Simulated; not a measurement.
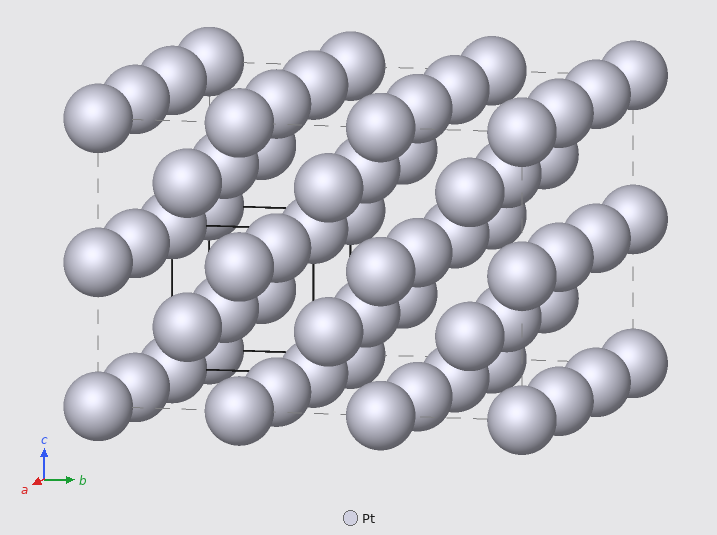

A spheres-only rendering, viewed slightly off an axis. The structure is repeated 3×3×2 times; solid lines mark one drawn cell (a repeat of the simulation cell).

Pt, a = 3.17 Å, b = 3.17 Å, c = 3.17 Å, α = 90.00°, β = 90.00°, γ = 91.15°.

Calculation details: DFT r2SCAN, scalar-relativistic, plane waves, PAW; 500 eV cutoff, k-points about 0.13 Å⁻¹ apart, Gaussian smearing of 0.15 eV, no spin polarisation.

Question: Is it conducting or gapped at this level?

Answer: No gap: in this calculation bands cross the Fermi level.

Question: State the hydrostatic pressure.

Answer: The computed pressure is -6.4 GPa (stretched: it would shrink).

Its origin is a structure listed in the Materials Project. The cell was then strained or its atoms displaced on purpose. It went into a calculation with the program.

At this level of theory the run's own cell isn't at rest (stretched, at -6 GPa), so its distances can differ from those at equilibrium, the more so the softer the solid.

Time and hardware: the r2SCAN single point behind this took 30 s of wall time on one thread of Arm Neoverse V2, with a peak memory of 0.66 GiB. The command was `dft run input.yaml --threads 1 --pin off --max-ram 2560MiB --backend cpu --events-out ev --progress --plain --runs-dir out`. The host was shared, and the program was a development build.
